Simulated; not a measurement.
## SnO: 7 runs along one coordinate

System: SnO (Pmmn, 4 atoms in the cell).
Method: DFT PBEsol, scalar-relativistic, plane waves, PAW, no spin polarisation.

The 7 runs differ only in the geometry, by a shift of atoms along one path in a fixed cell. The shift s is measured from run 4: O3 moves along the Cartesian direction (0.00, 0.00, 1.00), and O4 with it in fixed proportion. The structure derives from an entry of the Crystallography Open Database.

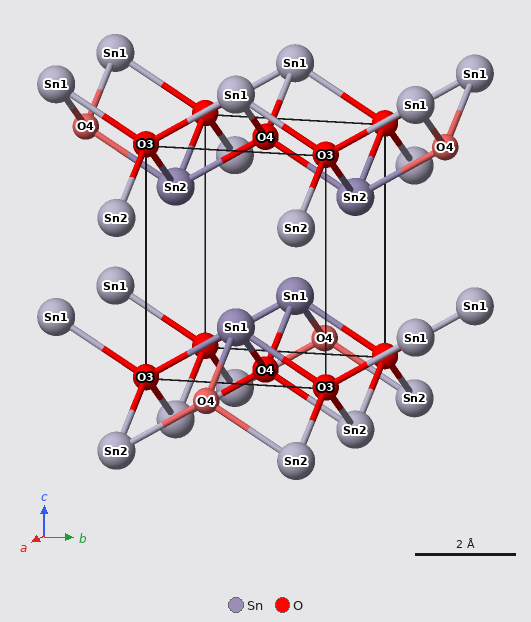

Figure 1. The structure of run 4 (ball-and-stick view of the cell of the calculation, seen slightly off an axis; neighbours outside the cell are drawn fainter; atoms are numbered from 1 in the order of the input).

### Input of run 4
```yaml
crystal:
  lattice:
    - [3.8053768948, 0.0, 0.0]
    - [0.0, 3.8053768948, 0.0]
    - [0.0, 0.0, 4.7531851815]
  atoms:
    - { symbol: Sn, position: [0.0, 0.5, 0.2423986461] }
    - { symbol: Sn, position: [0.5, 0.0, 0.7576013539] }
    - { symbol: O, position: [0.0, 0.0, 0.0063115572] }
    - { symbol: O, position: [0.5, 0.5, -0.0063115572] }
basis:
  ecutwfc: 420
kpoints:
  mp_grid: { grid: [12, 12, 10] }
hamiltonian:
  xc: pbesol
scf:
  occupations: { method: gaussian, width: 0.15 }
output:
  forces: true
  stress: true
  eigenvalues: true
```

Command:
```bash
dft run input.yaml --threads 2 --pin off --max-ram 5120MiB --backend cpu --events-out ev --progress --plain --runs-dir out
```

Run 5 differs from it as follows:
```diff
-    - { symbol: O, position: [0.0, 0.0, 0.0063115572] }
-    - { symbol: O, position: [0.5, 0.5, -0.0063115572] }
+    - { symbol: O, position: [0.0, 0.0, 0.0157788929] }
+    - { symbol: O, position: [0.5, 0.5, -0.0157788929] }
```

### Results, with one run withheld

| run | shift s of O3 (Å) | free energy per atom, from the lowest run given (meV) | pressure (GPa) | force along the path (eV/Å) |
| --- | --- | --- | --- | --- |
| 1 | −0.1500 | 24.93 | 0.51 | 1.693 |
| 2 | −0.0900 | 5.92 | 0.12 | 0.843 |
| 3 | −0.0150 | 0.00 | −0.01 | −0.210 |
| 4 | 0.0000 | 1.18 | 0.02 | −0.421 |
| 5 | 0.0450 | ? | ? | ? |
| 6 | 0.0600 | 13.83 | 0.28 | −1.267 |
| 7 | 0.0750 | 18.98 | 0.39 | −1.479 |

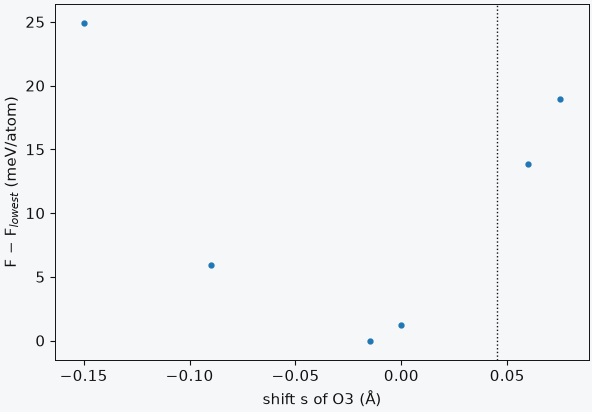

Figure 2. Free energy per atom of the runs given; the dotted line marks run 5.

Estimate the energy of run 5 from the others.

A cubic polynomial in the coordinate, fitted to the 6 runs given, misses them by at most 0.01 meV per atom. With x = s + 0.0200, it reads F = −0.22639 + 35.277 x + 1757.8 x² − 16.194 x³ (meV per atom). At run 5 it gives 9.49 meV per atom, and the run itself gives 9.48. The slope of the fit gives a force −dF/ds of −1.054 eV/Å along the path (summed over the atoms that move), and the printed forces give −1.055 eV/Å. The fit has its minimum at s = −0.0300 Å.

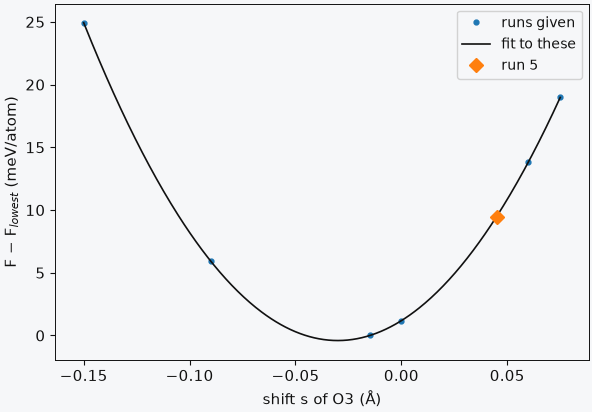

Figure 3. The fit and the withheld run.

### Output, shortened to warnings, some set-up lines, iterations and results (run 5)
```
Basis set: ecut = 420 eV, 1335 PW (Γ), exchange–correlation on 54×54×64 points (8 copies of the dense FFT grid, shifted against one another)
Symmetry: 8 space group operations
k-points: 294 of 1440
Initial density: superposition of atomic densities (neutral atoms: chi_scale 0, normalization atom), corrected by the library's trained network
[...]
SCF iter   1: F=—  HF=-13021.408819 eV  |F-HF|=—  |Δ(HF+E_count)|=         —  Δρ=1.41e-2  dr2=1.14e-1  ethr=1.77e-3  ⟨swp⟩=5.6  Hψ=31261  notcnv=0
SCF iter   2: F=—  HF=-13021.382131 eV  |F-HF|=—  |Δ(HF+E_count)|=   2.67e-2  Δρ=2.45e-3  dr2=2.55e-3  ethr=2.84e-4  ⟨swp⟩=2.0  Hψ=12079  notcnv=0
SCF iter   3: F=—  HF=-13021.381873 eV  |F-HF|=—  |Δ(HF+E_count)|=   2.58e-4  Δρ=1.19e-3  dr2=8.27e-4  ethr=6.39e-6  ⟨swp⟩=2.7  Hψ=12088  notcnv=0
SCF iter   4: F=—  HF=-13021.381844 eV  |F-HF|=—  |Δ(HF+E_count)|=   2.91e-5  Δρ=2.90e-4  dr2=9.80e-5  ethr=2.07e-6  ⟨swp⟩=2.1  Hψ=12894  notcnv=0
SCF iter   5: F=—  HF=-13021.381895 eV  |F-HF|=—  |Δ(HF+E_count)|=   5.08e-5  Δρ=9.62e-5  dr2=1.01e-5  ethr=2.45e-7  ⟨swp⟩=2.4  Hψ=12973  notcnv=0
SCF iter   6: F=—  HF=-13021.381899 eV  |F-HF|=—  |Δ(HF+E_count)|=   4.20e-6  Δρ=2.81e-5  dr2=6.20e-7  ethr=2.52e-8  ⟨swp⟩=2.1  Hψ=9226  notcnv=0
SCF iter   7: F=-13021.381899 eV  HF=-13021.381899 eV  |F-HF|=1.31e-10  |Δ(HF+E_count)|=   3.37e-7  Δρ=6.05e-6  dr2=2.91e-8  ethr=2.50e-10  ⟨swp⟩=6.5  Hψ=32488  notcnv=0
SCF 1 converged in 7 iterations: F = -13021.381899 eV  dr2 = 2.91e-8
SCF converged after 7 iterations
Free energy (F): -13021.381899 eV
Harris-Foulkes:  -13021.381899 eV  (|F-HF|=1.31e-10)
Internal energy: -13021.380103 eV  (E = F + TS)
E sigma→0 (E₀):  -13021.381001 eV
Entropy (-TS):   -0.001796 eV (-0.449 meV/atom)
Fermi energy:    10.149621 eV
--- Per-component energies (eV) ---
  E_band       = -179.696792
  E_kinetic    = 723.809335
  E_local      = -2593.571231  (includes V_loc(G=0)·N_el)
  E_nonlocal   = 36.377576
  E_hartree    = 1407.829162
  E_xc         = -904.378678
  E_vxc        = -380.996682  (∫ρ·V_xc dr)
  E_paw        = -8435.186221  (= ΣΔE_a)
  E_vpaw       = -780.974016  (= ΣTr[D̂ρ^β])
  E_aug_tail   = 0.004805  (compensation charges beyond the density's cutoff)
  E_ewald      = -3256.905107
  E_core_change = 0.640255  (= ΣΔE_core)
  E_smearing   = -0.001796  (= −TS)
  E_closure    = -0.000000  (closes the sum)
  Σ components = -13021.381899   (vs F -13021.381899, Δ=0.00e0)
--- Forces (eV/Å), atoms counted from 1 ---
  atom   1  Sn     0.00000000     0.00000000     0.06734998
  atom   2  Sn     0.00000000     0.00000000    -0.06734998
  atom   3  O      0.00000000     0.00000000    -0.52733480
  atom   4  O      0.00000000     0.00000000     0.52733480
  max |Σ_I F_I| component: 0.00e0 eV/Å
--- Stress (GPa, compression-positive) ---
       -2.065081       0.000000       0.000000
        0.000000       2.451428       0.000000
        0.000000       0.000000       0.187312
  P = ⅓ Tr σ = 0.1912 GPa (1.912 kbar)
```

Timing: 7 timed runs behind this (PBEsol single point; inputs of 4 atoms) needed 5.9 to 6.3 s of wall time each (median 6.1 s), on 2 threads of Intel Xeon 6975P-C (Granite Rapids). The hosts were shared, and the program was a development build.
